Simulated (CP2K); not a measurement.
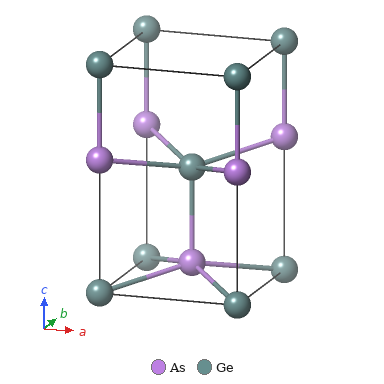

System: GeAs, space group I4mm (No. 107). The picture shows the conventional cell.

Starting cell:
```cif
data_structure
_symmetry_space_group_name_H-M 'P 1'
_symmetry_Int_Tables_number 1
_cell_length_a 4.0179
_cell_length_b 4.0179
_cell_length_c 4.0179
_cell_angle_alpha 124.635
_cell_angle_beta 124.635
_cell_angle_gamma 82.143
_cell_volume 42.21
loop_
_atom_site_label
_atom_site_type_symbol
_atom_site_fract_x
_atom_site_fract_y
_atom_site_fract_z
_atom_site_occupancy
As1 As 0.41595 0.41595 0.00000 1
Ge1 Ge 0.99805 0.99805 0.00000 1
```

Calculation (CP2K 2026.2): DFT in Gaussian orbitals with a plane-wave density, no spin polarisation; energies at scaled volumes of the given cell, shape and fractions fixed, counted from the fit's minimum, third-order Birch-Murnaghan fit. Level: PBE.

```csv
setting,value
k mesh,10×10×10
occupations,Fermi–Dirac
smearing width,0.05 eV
potentials,GTH PBE with UZH TZVP basis
density cutoff,6123 eV
program settings,"ngrids 4, basis sets As TZVP-MOLOPT-PBE-GTH-q5, basis sets Ge TZVP-MOLOPT-PBE-GTH-q4, cutoff ry 450 Ry, rel cutoff ry 60 Ry"
```

Predict the energy and pressure against volume. The volume takes the values 19.84, 20.26, 20.69, 21.11, 21.53, 21.95, 22.37 Å³/atom.

A third-order Birch–Murnaghan fit gives V0 = 21.26 Å³/atom, B0 = 69 GPa and B′ = 4.5. The energy is 23.26 meV/atom at volume 19.84 Å³/atom and 11.36 meV/atom at 22.37 Å³/atom; the lowest computed point is at volume 21.11 Å³/atom (0.25 meV/atom), in a single well. The pressure falls from 5.59 GPa at volume 19.84 Å³/atom to −3.12 GPa at 22.37 Å³/atom, and changes sign near 21.27 Å³/atom.

```tsv
volume (Å³/atom)	energy (meV/atom)	pressure (GPa)
19.84	23.26	5.59
20.26	11.07	3.71
20.69	3.56	2.02
21.11	0.25	0.52
21.53	0.70	-0.84
21.95	4.53	-2.04
22.37	11.36	-3.12
```

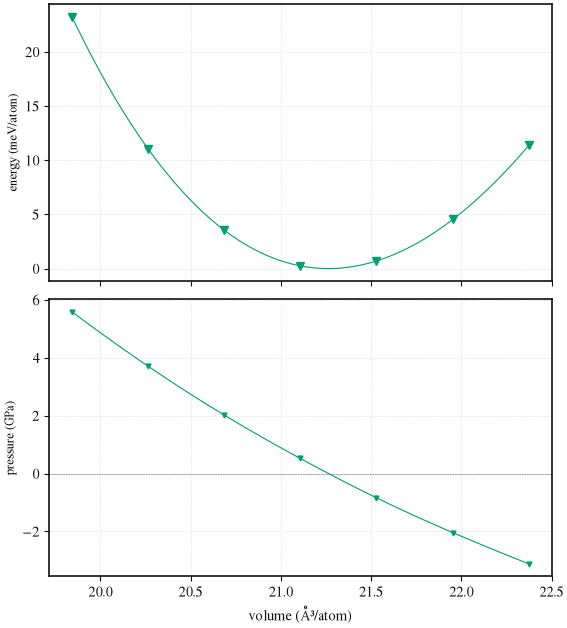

Note: the atomic fractions, and in a volume scan the shape, are frozen while scaling, which makes layered, chain and framework solids too stiff.

The PBE equation of state behind this (2 atoms in its input) needed 2.2 min of wall time on one thread of Arm Neoverse V1. The host was shared, so the time is rough.
